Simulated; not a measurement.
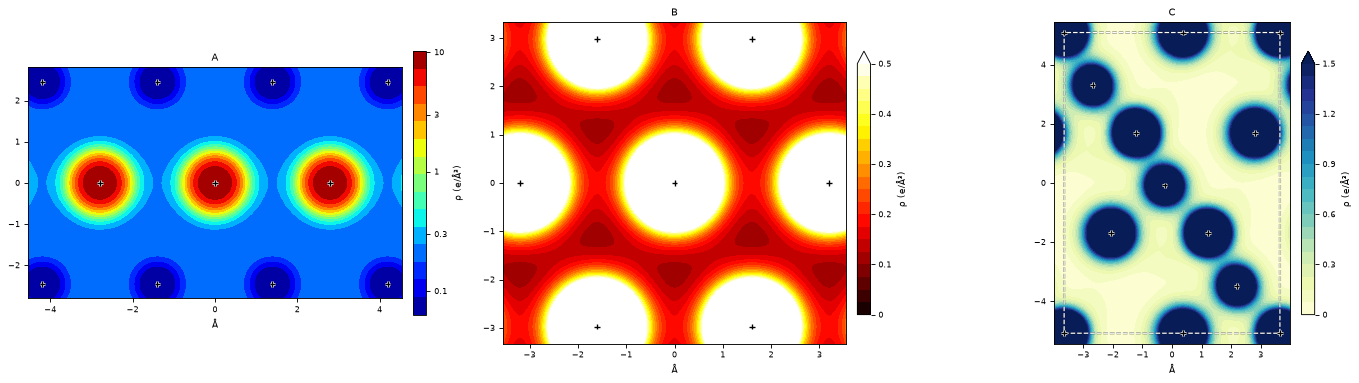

The valence electron density of 3 systems, each on a plane through atoms (crosses mark nuclei in the plane).

Method: DFT PBEsol, scalar-relativistic, plane waves, PAW.

System 1: TiAl, the (101̄) plane of the conventional cell. Space group P4/mmm; computed without spin polarisation.

```
Ti Al
1.0
     2.79516    0.00000    0.00000
     0.00000    2.79516    0.00000
     0.00000    0.00000    4.03874
Ti Al
1 1
Direct
  0.00000 0.00000 0.00000
  0.50000 0.50000 0.50000
```

System 2: Sn, the (011̄) plane of the conventional cell. Space group I4/mmm; changed on purpose from its base cell (volume × 0.97, shape and atoms relaxed).

```xyz
2
Lattice="3.2020 0.0000 0.0000 0.0000 3.2020 0.0000 0.0000 0.0000 5.0166" Properties=species:S:1:pos:R:3 pbc="T T T"
Sn    0.0000    0.0000    0.0000
Sn    1.6010    1.6010    2.5083
```

System 3: ZrPbO3, the (110) plane of the conventional cell. Space group R3m; a structure from a database of computed crystals, not necessarily the ambient phase; changed on purpose from its base cell (all atoms moved at random, sigma 0.1 A a component, cell strained at random, sigma 0.03; relaxed back).

```yaml
crystal:
  lattice:
    - [4.14907, 4.15237, 0.00178]
    - [-4.15204, 0.00119, -4.14899]
    - [-4.21298, 4.21348, 4.21224]
  atoms:
    - { symbol: Zr, position: [0.33333, 0.66667, 0.67688] }
    - { symbol: Zr, position: [0.00000, 0.00000, 0.01022] }
    - { symbol: Zr, position: [0.66667, 0.33333, 0.34355] }
    - { symbol: Pb, position: [0.33351, 0.66681, 0.22826] }
    - { symbol: Pb, position: [0.00018, 0.00014, 0.56159] }
    - { symbol: Pb, position: [0.66685, 0.33348, 0.89492] }
    - { symbol: O, position: [0.15760, 0.84167, 0.80910] }
    - { symbol: O, position: [0.49093, 0.50834, 0.47577] }
    - { symbol: O, position: [0.82427, 0.17500, 0.14244] }
    - { symbol: O, position: [0.49096, 0.98229, 0.47570] }
    - { symbol: O, position: [0.15763, 0.31562, 0.80903] }
    - { symbol: O, position: [0.82430, 0.64895, 0.14237] }
    - { symbol: O, position: [0.01708, 0.50835, 0.47584] }
    - { symbol: O, position: [0.68375, 0.84169, 0.80918] }
    - { symbol: O, position: [0.35041, 0.17502, 0.14251] }
```

Match each panel to its system.

Answer. Panel A is system 1, TiAl: the plane holds Ti and Al. Al–Al (2.80 Å): ρ at the midpoint is about 0.23 e/Å³. Panel B is system 2, Sn: the plane holds Sn. Sn–Sn (3.20 Å): the density is about 0.18 e/Å³ at the midpoint. Panel C is system 3, ZrPbO3: the plane holds Zr, Pb and O. Zr–O (2.03 Å): the density is about 0.8 e/Å³ at the midpoint.

Wall time of the runs: PBEsol single point (2 atoms), 4.5 s on one thread of Intel Xeon Platinum 8259CL (Skylake/Cascade Lake); PBEsol fixed-volume relaxation, 22 s on one thread of Intel Xeon Platinum 8259CL (Skylake/Cascade Lake); PBEsol cell relaxation (5 atoms), 4.6 min on one thread of Arm Neoverse V2. Launch command: `dft run input.yaml --threads 1 --pin off --max-ram 2560MiB --backend cpu --events-out ev --progress --plain --runs-dir out`. This isn't a like-for-like benchmark. The hosts were shared with other jobs. The program was a development build.
